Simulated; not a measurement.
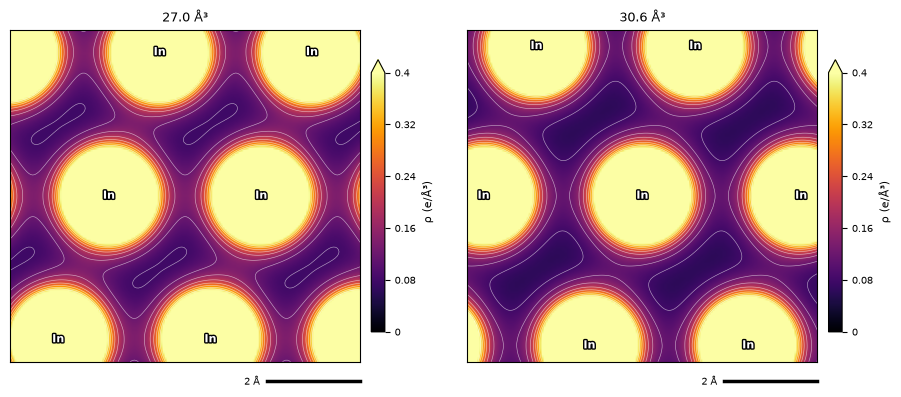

In. The valence pseudo-density of cells scaled evenly to different volumes (given per atom above each panel), on the (101̄) plane of each (indices in the axes of the cell below), at one length scale and on one colour scale.

A structure from a database of computed crystals, not necessarily the ambient phase; computed without spin polarisation.

These are results of an electronic-structure code, DFT PBE, scalar-relativistic, plane waves, PAW, not measurements.

The density is the valence pseudo-density of a PAW calculation; it isn't the true density close to the nuclei.

The largest cell:

```yaml
crystal:
  lattice:
    - [-1.97130, 1.97130, 1.97130]
    - [1.97130, -1.97130, 1.97130]
    - [1.97130, 1.97130, -1.97130]
  atoms:
    - { symbol: In, position: [0.00000, 0.00000, 0.00000] }
```

| volume (Å³/atom) | In–In contact in the plane (Å) | ρ at its midpoint (e/Å³) | pressure (GPa) | 
| --- | --- | --- | --- |
| 27.02 | 3.274 | 0.139 | 1.1 | 
| 27.86 | 3.308 | ? | ? | 
| 30.64 | 3.414 | 0.112 | −2.6 | 

> What values belong in the row with question marks?

Over the known rows ln ρ falls by 1.54 per Å of In–In distance (the line through the two), which gives 0.132 e/Å³ at 3.308 Å; the calculation gives 0.132 e/Å³. For the pressure, a straight line in volume between the neighbouring rows gives 0.2 GPa; the calculation gives 0.0.

Cost: 3 timed runs behind this (PBE single point) took 3.4 to 13 s of wall time each, on one thread of Arm Neoverse V1. Launch command: `dft run input.yaml --threads 1 --pin off --max-ram 2560MiB --backend cpu --events-out ev --progress --plain --runs-dir out`. The hosts were shared with other jobs. The program was a development build.
